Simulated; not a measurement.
## Si₇O₁₆: geometry relaxation (part 2 of 4)

Continued. System: Si₇O₁₆ (defect cell, 23 atoms in the cell). Method: DFT PBEsol, scalar-relativistic, plane waves, PAW, spin-polarised; cutoff 420 eV, 2×2×2 k-mesh, Gaussian smearing of 0.02 eV, collinear spins. The structure derives from a Materials Project entry. It belongs to a series of runs on one base structure; here: V_Si, charge +0, atoms relaxed at the host's cell.

Geometry of the input (Å; fractional positions):
```
-4.9818  -4.9818  0.0000
-4.9818  4.9818  0.0000
0.0000  0.0000  -7.3354
Si 0.5000  0.5000  0.0000
Si 1.0000  0.5000  0.5000
Si 1.0000  1.0000  0.0000
Si 0.2500  0.2500  0.2500
Si 0.2500  0.7500  0.7500
Si 0.7500  0.7500  0.2500
Si 0.7500  0.2500  0.7500
O  0.3252  0.0776  0.3726
O  0.3268  0.5768  0.8750
O  0.8268  0.5768  0.3750
O  0.8268  0.0768  0.8750
O  0.0768  0.1732  0.1250
O  0.0768  0.6732  0.6250
O  0.5768  0.6732  0.1250
O  0.5823  0.1729  0.6191
O  0.4232  0.3268  0.1250
O  0.4239  0.8247  0.6336
O  0.9232  0.8268  0.1250
O  0.9232  0.3268  0.6250
O  0.1732  0.4232  0.3750
O  0.1732  0.9232  0.8750
O  0.6809  0.9242  0.3711
O  0.6732  0.4232  0.8750
```

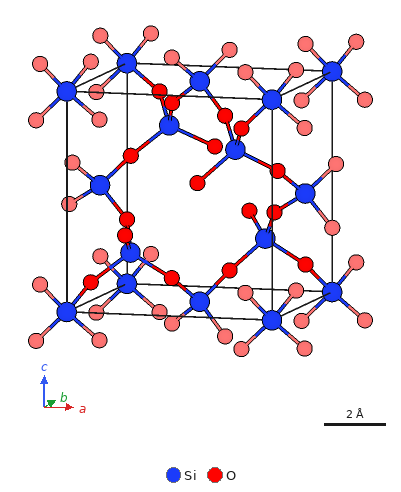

*The geometry at step 8 of the log (ball-and-stick view of the cell of the calculation, seen slightly off an axis; neighbours outside the cell are drawn fainter).*

**Log, continued**
```
SCF iter   1: F=—  HF=-13344.520166 eV  |F-HF|=—  |Δ(HF+E_count)|=         —  Δρ=6.30e-2 (↑5.54e-2 ↓6.30e-2)  dr2=4.17e1  dr2_m=1.84e0  M=4.000 μB ∫|m|=4.012 μB  β_m=0.30  ethr=3.10e-3  ⟨swp⟩=6.0  Hψ=3029  notcnv=0  defer=68
preconditioner: auto → Resta (q_TF=auto, 2.280 Å⁻¹)  ε∞=2.7  [insulator: Δε(μ)=0.109 eV  Ē_g=16.734 eV  σ=0.020 eV  W_gap=1.00  n_scr=80 (ndim 8)  ℏωp=21.7 eV  f_vac=0.167  D(μ)=0.01/eV (n_scr^D=0)  ε∞_Penn≈2.7]
spin=Collinear: Resta preconditioning applied to the charge; magnetization (m = ρ↑ − ρ↓) channel mixes plain (no charge-response kernel on spin).
SCF iter   2: F=—  HF=-13338.090649 eV  |F-HF|=—  |Δ(HF+E_count)|=    6.43e0  Δρ=7.12e-2 (↑2.83e-2 ↓7.12e-2)  dr2=3.62e1  dr2_m=3.52e0  M=4.000 μB ∫|m|=4.164 μB  β_m=0.30  ethr=3.10e-3  ⟨swp⟩=3.0  Hψ=1344  notcnv=0  defer=156
SCF iter   3: F=—  HF=-13338.298772 eV  |F-HF|=—  |Δ(HF+E_count)|=   2.08e-1  Δρ=7.37e-2 (↑2.11e-2 ↓7.37e-2)  dr2=3.64e1  dr2_m=3.63e0  M=4.000 μB ∫|m|=4.212 μB  β_m=0.30  ethr=3.10e-3  ⟨swp⟩=3.0  Hψ=1289  notcnv=0  defer=156
SCF iter   4: F=—  HF=-13335.076457 eV  |F-HF|=—  |Δ(HF+E_count)|=    3.22e0  Δρ=4.56e-2 (↑1.43e-2 ↓4.56e-2)  dr2=1.61e1  dr2_m=1.26e0  M=4.000 μB ∫|m|=4.110 μB  β_m=0.30  ethr=3.10e-3  ⟨swp⟩=2.5  Hψ=980  notcnv=0  defer=156
SCF iter   5: F=—  HF=-13335.899606 eV  |F-HF|=—  |Δ(HF+E_count)|=   8.23e-1  Δρ=6.78e-2 (↑7.82e-3 ↓6.78e-2)  dr2=2.61e1  dr2_m=3.91e0  M=4.000 μB ∫|m|=4.274 μB  β_m=0.30  ethr=3.10e-3  ⟨swp⟩=2.4  Hψ=1203  notcnv=0  defer=160
SCF iter   6: F=—  HF=-13334.563908 eV  |F-HF|=—  |Δ(HF+E_count)|=    1.34e0  Δρ=4.03e-2 (↑4.64e-3 ↓4.03e-2)  dr2=1.12e1  dr2_m=1.24e0  M=4.000 μB ∫|m|=4.139 μB  β_m=0.30  ethr=3.10e-3  ⟨swp⟩=2.0  Hψ=703  notcnv=0  defer=160
SCF iter   7: F=—  HF=-13334.269961 eV  |F-HF|=—  |Δ(HF+E_count)|=   2.94e-1  Δρ=3.12e-2 (↑5.22e-3 ↓3.12e-2)  dr2=3.92e0  dr2_m=1.02e0  M=4.000 μB ∫|m|=4.114 μB  β_m=0.30  ethr=3.10e-3  ⟨swp⟩=1.9  Hψ=816  notcnv=0  defer=157
SCF iter   8: F=—  HF=-13334.501723 eV  |F-HF|=—  |Δ(HF+E_count)|=   2.32e-1  Δρ=3.53e-2 (↑3.27e-3 ↓3.53e-2)  dr2=7.61e0  dr2_m=1.02e0  M=4.000 μB ∫|m|=4.145 μB  β_m=0.30  ethr=3.10e-3  ⟨swp⟩=1.0  Hψ=531  notcnv=0  defer=157
SCF iter   9: F=—  HF=-13334.278370 eV  |F-HF|=—  |Δ(HF+E_count)|=   2.23e-1  Δρ=1.52e-2 (↑3.83e-3 ↓1.52e-2)  dr2=8.85e-1  dr2_m=1.80e-1  M=4.000 μB ∫|m|=4.103 μB  β_m=0.30  ethr=3.10e-3  ⟨swp⟩=1.4  Hψ=659  notcnv=0  defer=157
SCF iter  10: F=—  HF=-13334.348461 eV  |F-HF|=—  |Δ(HF+E_count)|=   7.01e-2  Δρ=2.73e-2 (↑2.95e-3 ↓2.73e-2)  dr2=3.78e0  dr2_m=7.03e-1  M=4.000 μB ∫|m|=4.132 μB  β_m=0.30  ethr=7.14e-4  ⟨swp⟩=2.0  Hψ=695  notcnv=0  defer=156
SCF iter  11: F=—  HF=-13334.540424 eV  |F-HF|=—  |Δ(HF+E_count)|=   1.92e-1  Δρ=3.74e-2 (↑2.94e-3 ↓3.74e-2)  dr2=9.16e0  dr2_m=1.05e0  M=4.000 μB ∫|m|=4.180 μB  β_m=0.30  ethr=7.14e-4  ⟨swp⟩=1.5  Hψ=637  notcnv=0  defer=156
SCF iter  12: F=—  HF=-13334.450049 eV  |F-HF|=—  |Δ(HF+E_count)|=   9.04e-2  Δρ=2.94e-2 (↑6.12e-3 ↓2.94e-2)  dr2=7.19e0  dr2_m=4.73e-1  M=4.000 μB ∫|m|=4.154 μB  β_m=0.30  ethr=7.14e-4  ⟨swp⟩=1.5  Hψ=578  notcnv=0  defer=156
SCF iter  13: F=—  HF=-13334.673797 eV  |F-HF|=—  |Δ(HF+E_count)|=   2.24e-1  Δρ=4.90e-2 (↑5.35e-3 ↓4.90e-2)  dr2=1.19e1  dr2_m=2.35e0  M=4.000 μB ∫|m|=4.245 μB  β_m=0.30  ethr=7.14e-4  ⟨swp⟩=2.6  Hψ=854  notcnv=0  defer=156
SCF iter  14: F=—  HF=-13334.688604 eV  |F-HF|=—  |Δ(HF+E_count)|=   1.48e-2  Δρ=3.89e-2 (↑2.61e-3 ↓3.89e-2)  dr2=9.88e0  dr2_m=1.20e0  M=4.000 μB ∫|m|=4.201 μB  β_m=0.30  ethr=7.14e-4  ⟨swp⟩=2.0  Hψ=835  notcnv=0  defer=160
SCF iter  15: F=—  HF=-13334.384679 eV  |F-HF|=—  |Δ(HF+E_count)|=   3.04e-1  Δρ=2.26e-2 (↑4.70e-3 ↓2.26e-2)  dr2=4.37e0  dr2_m=2.90e-1  M=4.000 μB ∫|m|=4.143 μB  β_m=0.30  ethr=7.14e-4  ⟨swp⟩=1.5  Hψ=571  notcnv=0  defer=160
Mixer restart at iter 15: flushing history
spin-set hold released at iteration 15 (site moments' squared step at or under half its running peak, from the soft ceiling on): the magnetisation degrees of freedom join the quasi-Newton model from the next iteration; the mixer history was flushed
SCF iter  16: F=—  HF=-13336.235561 eV  |F-HF|=—  |Δ(HF+E_count)|=    1.85e0  Δρ=6.70e-2 (↑4.86e-3 ↓6.70e-2)  dr2=2.69e1  dr2_m=3.52e0  M=4.000 μB ∫|m|=4.367 μB  β_m=0.18  ethr=7.14e-4  ⟨swp⟩=3.1  Hψ=1052  notcnv=0  defer=160  recentre
SCF iter  17: F=—  HF=-13334.308850 eV  |F-HF|=—  |Δ(HF+E_count)|=    1.93e0  Δρ=2.60e-2 (↑2.90e-3 ↓2.60e-2)  dr2=3.13e0  dr2_m=6.71e-1  M=4.000 μB ∫|m|=4.143 μB  β_m=0.54  ethr=7.14e-4  ⟨swp⟩=2.2  Hψ=1220  notcnv=0  defer=160
SCF iter  18: F=—  HF=-13334.344020 eV  |F-HF|=—  |Δ(HF+E_count)|=   3.52e-2  Δρ=2.47e-2 (↑1.54e-3 ↓2.47e-2)  dr2=3.30e0  dr2_m=5.43e-1  M=4.000 μB ∫|m|=4.154 μB  β_m=0.66  ethr=7.14e-4  ⟨swp⟩=1.2  Hψ=654  notcnv=0  defer=160
SCF iter  19: F=—  HF=-13334.858701 eV  |F-HF|=—  |Δ(HF+E_count)|=   5.15e-1  Δρ=4.03e-2 (↑3.10e-3 ↓4.03e-2)  dr2=9.67e0  dr2_m=1.22e0  M=4.000 μB ∫|m|=4.241 μB  β_m=0.25  ethr=7.14e-4  ⟨swp⟩=2.4  Hψ=952  notcnv=0  defer=160  recentre
SCF iter  20: F=—  HF=-13334.292214 eV  |F-HF|=—  |Δ(HF+E_count)|=   5.66e-1  Δρ=9.57e-3 (↑1.21e-3 ↓9.57e-3)  dr2=2.42e-1  dr2_m=7.87e-2  M=4.000 μB ∫|m|=4.133 μB  β_m=0.28  ethr=7.14e-4  ⟨swp⟩=2.0  Hψ=867  notcnv=0  defer=159
SCF iter  21: F=—  HF=-13334.313695 eV  |F-HF|=—  |Δ(HF+E_count)|=   2.15e-2  Δρ=1.15e-2 (↑6.84e-4 ↓1.15e-2)  dr2=5.90e-1  dr2_m=1.08e-1  M=4.000 μB ∫|m|=4.139 μB  β_m=0.26  ethr=1.95e-4  ⟨swp⟩=2.0  Hψ=615  notcnv=0  defer=159
SCF iter  22: F=—  HF=-13334.320894 eV  |F-HF|=—  |Δ(HF+E_count)|=   7.20e-3  Δρ=1.30e-2 (↑1.42e-3 ↓1.30e-2)  dr2=6.66e-1  dr2_m=1.59e-1  M=4.000 μB ∫|m|=4.157 μB  β_m=0.30  ethr=1.95e-4  ⟨swp⟩=2.0  Hψ=766  notcnv=0  defer=159
SCF iter  23: F=—  HF=-13334.319523 eV  |F-HF|=—  |Δ(HF+E_count)|=   1.37e-3  Δρ=9.71e-3 (↑3.70e-4 ↓9.71e-3)  dr2=3.83e-1  dr2_m=8.01e-2  M=4.000 μB ∫|m|=4.143 μB  β_m=0.09  ethr=1.95e-4  ⟨swp⟩=2.0  Hψ=608  notcnv=0  defer=159
SCF iter  24: F=—  HF=-13334.322631 eV  |F-HF|=—  |Δ(HF+E_count)|=   3.11e-3  Δρ=7.56e-3 (↑4.12e-4 ↓7.56e-3)  dr2=2.37e-1  dr2_m=4.83e-2  M=4.000 μB ∫|m|=4.141 μB  β_m=0.75  ethr=1.95e-4  ⟨swp⟩=1.2  Hψ=655  notcnv=0  defer=159
SCF iter  25: F=—  HF=-13334.332950 eV  |F-HF|=—  |Δ(HF+E_count)|=   1.03e-2  Δρ=3.58e-3 (↑6.36e-4 ↓3.58e-3)  dr2=4.83e-2  dr2_m=1.17e-2  M=4.000 μB ∫|m|=4.144 μB  β_m=0.83  ethr=1.91e-4  ⟨swp⟩=2.0  Hψ=768  notcnv=0  defer=159
SCF iter  26: F=—  HF=-13334.338639 eV  |F-HF|=—  |Δ(HF+E_count)|=   5.69e-3  Δρ=2.55e-3 (↑9.97e-4 ↓2.55e-3)  dr2=3.72e-2  dr2_m=4.15e-3  M=4.000 μB ∫|m|=4.147 μB  β_m=0.70  ethr=3.89e-5  ⟨swp⟩=2.8  Hψ=1058  notcnv=0  defer=159
SCF iter  27: F=—  HF=-13334.334440 eV  |F-HF|=—  |Δ(HF+E_count)|=   4.20e-3  Δρ=1.10e-3 (↑2.12e-4 ↓1.10e-3)  dr2=5.74e-3  dr2_m=9.71e-4  M=4.000 μB ∫|m|=4.144 μB  β_m=0.63  ethr=3.00e-5  ⟨swp⟩=2.8  Hψ=1257  notcnv=0  defer=158
SCF iter  28: F=—  HF=-13334.334519 eV  |F-HF|=—  |Δ(HF+E_count)|=   7.93e-5  Δρ=1.15e-3 (↑1.33e-4 ↓1.15e-3)  dr2=7.13e-3  dr2_m=1.05e-3  M=4.000 μB ∫|m|=4.145 μB  β_m=0.63  ethr=4.63e-6  ⟨swp⟩=2.1  Hψ=636  notcnv=0  defer=158
SCF iter  29: F=—  HF=-13334.334321 eV  |F-HF|=—  |Δ(HF+E_count)|=   1.98e-4  Δρ=3.42e-4 (↑7.33e-5 ↓3.42e-4)  dr2=4.67e-4  dr2_m=1.13e-4  M=4.000 μB ∫|m|=4.144 μB  β_m=0.77  ethr=4.63e-6  ⟨swp⟩=1.5  Hψ=738  notcnv=0  defer=158
SCF iter  30: F=—  HF=-13334.334532 eV  |F-HF|=—  |Δ(HF+E_count)|=   2.10e-4  Δρ=7.38e-4 (↑1.12e-4 ↓7.38e-4)  dr2=3.26e-3  dr2_m=3.88e-4  M=4.000 μB ∫|m|=4.144 μB  β_m=0.77  ethr=3.77e-7  ⟨swp⟩=2.0  Hψ=925  notcnv=0  defer=158
SCF iter  31: F=—  HF=-13334.334368 eV  |F-HF|=—  |Δ(HF+E_count)|=   1.64e-4  Δρ=2.56e-4 (↑6.36e-5 ↓2.56e-4)  dr2=3.81e-4  dr2_m=4.63e-5  M=4.000 μB ∫|m|=4.145 μB  β_m=0.63  ethr=3.77e-7  ⟨swp⟩=2.0  Hψ=924  notcnv=0  defer=158
iter 32 did not close the SCF: its close was put off for a magnetic moment that had not settled (scf_convergence_deferred on its scf_iter line)
SCF iter  32: F=-13334.334348 eV  HF=-13334.334353 eV  |F-HF|=5.05e-6  |Δ(HF+E_count)|=   1.48e-5  Δρ=7.47e-5 (↑1.80e-5 ↓7.47e-5)  dr2=1.28e-5  dr2_m=5.55e-6  M=4.000 μB ∫|m|=4.144 μB  β_m=0.73  ethr=1.81e-8  ⟨swp⟩=20.8  Hψ=7340  notcnv=0
SCF iter  33: F=—  HF=-13334.334360 eV  |F-HF|=—  |Δ(HF+E_count)|=   7.08e-6  Δρ=7.72e-5 (↑2.75e-5 ↓7.72e-5)  dr2=3.37e-5  dr2_m=4.00e-6  M=4.000 μB ∫|m|=4.144 μB  β_m=0.58  ethr=1.03e-8  ⟨swp⟩=2.0  Hψ=978  notcnv=0
SCF iter  34: F=-13334.334355 eV  HF=-13334.334357 eV  |F-HF|=2.14e-6  |Δ(HF+E_count)|=   3.08e-6  Δρ=2.89e-5 (↑9.26e-6 ↓2.89e-5)  dr2=3.39e-6  dr2_m=8.48e-7  M=4.000 μB ∫|m|=4.144 μB  ethr=1.03e-8  ⟨swp⟩=11.2  Hψ=5297  notcnv=0
SCF 1 converged in 34 iterations: F = -13334.334355 eV  dr2 = 3.39e-6
  greatest PAW one-centre occupation: 0.885 electrons in one spin orbital (limit 2), on the O atom at site 14 (counted from 0), in its partial waves of l = 0
relax step   1: F+E_penalty+E_count = -13334.33435461 eV  Δ(F+E_penalty+E_count) = +0.000e0 eV  max|allowed force component| = 1.758e0 eV/Å  Δτ_max = 0.0000 Å  (34 SCF iters, dr2 threshold 2.25e-5 eV, accepted)
Initial density: handed on by an earlier stage of this run
Starting moments: Σ|m| = 2 μB on 4 of 23 sites; this step starts from the density that it was given
Initial wavefunctions: those handed on with the density
iter 1 solved again at ethr=9.91e-5 eV; its pass at ethr=3.10e-3 eV (dr2=1.23e-1 eV) is discarded
SCF iter   1: F=—  HF=-13334.483671 eV  |F-HF|=—  |Δ(HF+E_count)|=         —  Δρ=9.85e-3 (↑2.90e-3 ↓9.85e-3)  dr2=1.20e-1  dr2_m=9.59e-2  M=4.000 μB ∫|m|=4.148 μB  β_m=0.30  ethr=9.91e-5  ⟨swp⟩=1.8  Hψ=2069  notcnv=0  defer=158
preconditioner: auto → Resta (q_TF=auto, 2.280 Å⁻¹)  ε∞=2.9  [insulator: Δε(μ)=0.129 eV  Ē_g=15.712 eV  σ=0.020 eV  W_gap=1.00  n_scr=80 (ndim 8)  ℏωp=21.7 eV  f_vac=0.258  D(μ)=0.00/eV (n_scr^D=0)  ε∞_Penn≈2.9]
spin=Collinear: Resta preconditioning applied to the charge; magnetization (m = ρ↑ − ρ↓) channel mixes plain (no charge-response kernel on spin).
SCF iter   2: F=—  HF=-13334.507116 eV  |F-HF|=—  |Δ(HF+E_count)|=   2.34e-2  Δρ=7.14e-3 (↑2.12e-3 ↓7.14e-3)  dr2=7.65e-2  dr2_m=5.31e-2  M=4.000 μB ∫|m|=4.148 μB  β_m=0.45  ethr=9.70e-5  ⟨swp⟩=2.1  Hψ=800  notcnv=0  defer=158
SCF iter   3: F=—  HF=-13334.543132 eV  |F-HF|=—  |Δ(HF+E_count)|=   3.60e-2  Δρ=8.92e-3 (↑1.48e-3 ↓8.92e-3)  dr2=4.00e-1  dr2_m=6.49e-2  M=4.000 μB ∫|m|=4.148 μB  β_m=0.45  ethr=6.17e-5  ⟨swp⟩=2.1  Hψ=965  notcnv=0  defer=158
SCF iter   4: F=—  HF=-13334.552644 eV  |F-HF|=—  |Δ(HF+E_count)|=   9.51e-3  Δρ=7.17e-3 (↑8.36e-4 ↓7.17e-3)  dr2=2.94e-1  dr2_m=3.86e-2  M=4.000 μB ∫|m|=4.146 μB  β_m=0.33  ethr=6.17e-5  ⟨swp⟩=2.0  Hψ=1059  notcnv=0  defer=158
SCF iter   5: F=—  HF=-13334.541926 eV  |F-HF|=—  |Δ(HF+E_count)|=   1.07e-2  Δρ=2.11e-3 (↑4.74e-4 ↓2.11e-3)  dr2=2.33e-2  dr2_m=3.69e-3  M=4.000 μB ∫|m|=4.147 μB  β_m=0.29  ethr=6.17e-5  ⟨swp⟩=2.2  Hψ=751  notcnv=0  defer=156
SCF iter   6: F=—  HF=-13334.541504 eV  |F-HF|=—  |Δ(HF+E_count)|=   4.22e-4  Δρ=1.19e-3 (↑3.15e-4 ↓1.19e-3)  dr2=6.13e-3  dr2_m=1.22e-3  M=4.000 μB ∫|m|=4.146 μB  β_m=0.25  ethr=1.88e-5  ⟨swp⟩=1.5  Hψ=582  notcnv=0  defer=156
SCF iter   7: F=—  HF=-13334.541337 eV  |F-HF|=—  |Δ(HF+E_count)|=   1.67e-4  Δρ=5.69e-4 (↑2.21e-4 ↓5.69e-4)  dr2=6.30e-4  dr2_m=3.10e-4  M=4.000 μB ∫|m|=4.146 μB  β_m=0.48  ethr=4.94e-6  ⟨swp⟩=1.0  Hψ=532  notcnv=0  defer=156
SCF iter   8: F=—  HF=-13334.541486 eV  |F-HF|=—  |Δ(HF+E_count)|=   1.49e-4  Δρ=4.00e-4 (↑7.14e-5 ↓4.00e-4)  dr2=3.97e-4  dr2_m=1.52e-4  M=4.000 μB ∫|m|=4.146 μB  β_m=0.56  ethr=5.08e-7  ⟨swp⟩=2.0  Hψ=932  notcnv=0  defer=156
SCF iter   9: F=—  HF=-13334.541549 eV  |F-HF|=—  |Δ(HF+E_count)|=   6.29e-5  Δρ=2.17e-4 (↑5.29e-5 ↓2.17e-4)  dr2=8.20e-5  dr2_m=4.69e-5  M=4.000 μB ∫|m|=4.147 μB  β_m=0.78  ethr=8.06e-8  ⟨swp⟩=20.0  Hψ=6974  notcnv=0
SCF iter  10: F=—  HF=-13334.541609 eV  |F-HF|=—  |Δ(HF+E_count)|=   5.98e-5  Δρ=1.73e-4 (↑7.38e-5 ↓1.73e-4)  dr2=1.64e-4  dr2_m=1.81e-5  M=4.000 μB ∫|m|=4.146 μB  β_m=0.65  ethr=6.62e-8  ⟨swp⟩=14.1  Hψ=6702  notcnv=0
SCF iter  11: F=-13334.541585 eV  HF=-13334.541589 eV  |F-HF|=3.91e-6  |Δ(HF+E_count)|=   1.99e-5  Δρ=5.11e-5 (↑1.81e-5 ↓5.11e-5)  dr2=8.42e-6  dr2_m=2.60e-6  M=4.000 μB ∫|m|=4.147 μB  ethr=6.62e-8  ⟨swp⟩=12.0  Hψ=6012  notcnv=0
SCF 2 converged in 11 iterations: F = -13334.541585 eV  dr2 = 8.42e-6
[... from here on the iterations of each SCF are left out, up to the last one ...]
relax step   2: F+E_penalty+E_count = -13334.54158519 eV  Δ(F+E_penalty+E_count) = -2.072e-1 eV  max|allowed force component| = 1.075e0 eV/Å  Δτ_max = 0.0795 Å  (11 SCF iters, dr2 threshold 1.00e-4 eV, accepted)
[... from here on the SCF iterations and repeated set-up lines of each step are left out, up to the last step ...]
SCF 3 converged in 14 iterations: F = -13334.777083 eV  dr2 = 4.36e-6
relax step   3: F+E_penalty+E_count = -13334.77708283 eV  Δ(F+E_penalty+E_count) = -2.355e-1 eV  max|allowed force component| = 2.194e-1 eV/Å  Δτ_max = 0.1917 Å  (14 SCF iters, dr2 threshold 7.22e-5 eV, accepted)
SCF 4 converged in 14 iterations: F = -13334.825406 eV  dr2 = 1.30e-6
relax step   4: F+E_penalty+E_count = -13334.82540643 eV  Δ(F+E_penalty+E_count) = -4.832e-2 eV  max|allowed force component| = 3.093e-1 eV/Å  Δτ_max = 0.1111 Å  (14 SCF iters, dr2 threshold 3.01e-6 eV, accepted)
SCF 5 converged in 11 iterations: F = -13334.868459 eV  dr2 = 2.37e-6
relax step   5: F+E_penalty+E_count = -13334.86845911 eV  Δ(F+E_penalty+E_count) = -4.305e-2 eV  max|allowed force component| = 2.932e-1 eV/Å  Δτ_max = 0.1038 Å  (11 SCF iters, dr2 threshold 5.98e-6 eV, accepted)
SCF 6 converged in 10 iterations: F = -13334.899383 eV  dr2 = 1.07e-5
relax step   6: F+E_penalty+E_count = -13334.89938346 eV  Δ(F+E_penalty+E_count) = -3.092e-2 eV  max|allowed force component| = 3.442e-1 eV/Å  Δτ_max = 0.2000 Å  (10 SCF iters, dr2 threshold 7.72e-5 eV, accepted)
SCF 7 converged in 8 iterations: F = -13334.930594 eV  dr2 = 1.31e-5
relax step   7: F+E_penalty+E_count = -13334.93059413 eV  Δ(F+E_penalty+E_count) = -3.121e-2 eV  max|allowed force component| = 1.213e-1 eV/Å  Δτ_max = 0.0850 Å  (8 SCF iters, dr2 threshold 1.00e-4 eV, accepted)
SCF 8 converged in 13 iterations: F = -13334.941990 eV  dr2 = 3.96e-7
relax step   8: F+E_penalty+E_count = -13334.94198983 eV  Δ(F+E_penalty+E_count) = -1.140e-2 eV  max|allowed force component| = 1.659e-1 eV/Å  Δτ_max = 0.2000 Å  (13 SCF iters, dr2 threshold 1.83e-6 eV, accepted)
SCF 9 converged in 10 iterations: F = -13334.955236 eV  dr2 = 4.17e-7
relax step   9: F+E_penalty+E_count = -13334.95523633 eV  Δ(F+E_penalty+E_count) = -1.325e-2 eV  max|allowed force component| = 1.136e-1 eV/Å  Δτ_max = 0.0750 Å  (10 SCF iters, dr2 threshold 3.42e-6 eV, accepted)
SCF 10 converged in 10 iterations: F = -13334.973440 eV  dr2 = 1.40e-6
relax step  10: F+E_penalty+E_count = -13334.97344016 eV  Δ(F+E_penalty+E_count) = -1.820e-2 eV  max|allowed force component| = 2.584e-1 eV/Å  Δτ_max = 0.2000 Å  (10 SCF iters, dr2 threshold 6.04e-6 eV, accepted)
SCF 11 converged in 8 iterations: F = -13334.981900 eV  dr2 = 5.06e-6
relax step  11: F+E_penalty+E_count = -13334.98189959 eV  Δ(F+E_penalty+E_count) = -8.459e-3 eV  max|allowed force component| = 9.136e-2 eV/Å  Δτ_max = 0.0483 Å  (8 SCF iters, dr2 threshold 3.13e-5 eV, accepted)
SCF 12 converged in 10 iterations: F = -13334.985026 eV  dr2 = 2.14e-7
relax step  12: F+E_penalty+E_count = -13334.98502600 eV  Δ(F+E_penalty+E_count) = -3.126e-3 eV  max|allowed force component| = 9.052e-2 eV/Å  Δτ_max = 0.0764 Å  (10 SCF iters, dr2 threshold 1.04e-6 eV, accepted)
SCF 13 converged in 10 iterations: F = -13334.985737 eV  dr2 = 1.04e-7
relax step  13: F+E_penalty+E_count = -13334.98573735 eV  Δ(F+E_penalty+E_count) = -7.113e-4 eV  max|allowed force component| = 1.207e-1 eV/Å  Δτ_max = 0.0558 Å  (10 SCF iters, dr2 threshold 1.02e-6 eV, accepted)
SCF 14 converged in 9 iterations: F = -13334.989090 eV  dr2 = 7.35e-7
relax step  14: F+E_penalty+E_count = -13334.98908974 eV  Δ(F+E_penalty+E_count) = -3.352e-3 eV  max|allowed force component| = 5.332e-2 eV/Å  Δτ_max = 0.0350 Å  (9 SCF iters, dr2 threshold 1.43e-5 eV, accepted)
SCF 15 converged in 10 iterations: F = -13334.989759 eV  dr2 = 9.26e-8
relax step  15: F+E_penalty+E_count = -13334.98975925 eV  Δ(F+E_penalty+E_count) = -6.695e-4 eV  max|allowed force component| = 3.188e-2 eV/Å  Δτ_max = 0.0283 Å  (10 SCF iters, accepted)
```

Cost: the PBEsol relaxation behind this (23 atoms in its input) needed 2.1 min of wall time on 8 threads of Arm Neoverse V1, with a peak memory of 1.3 GiB. Launch command: `dft run input.yaml --threads 8 --pin off --max-ram 16384MiB --backend cpu --events-out ev --progress --plain --runs-dir out`. The machine was shared with other jobs. The program was a development build.
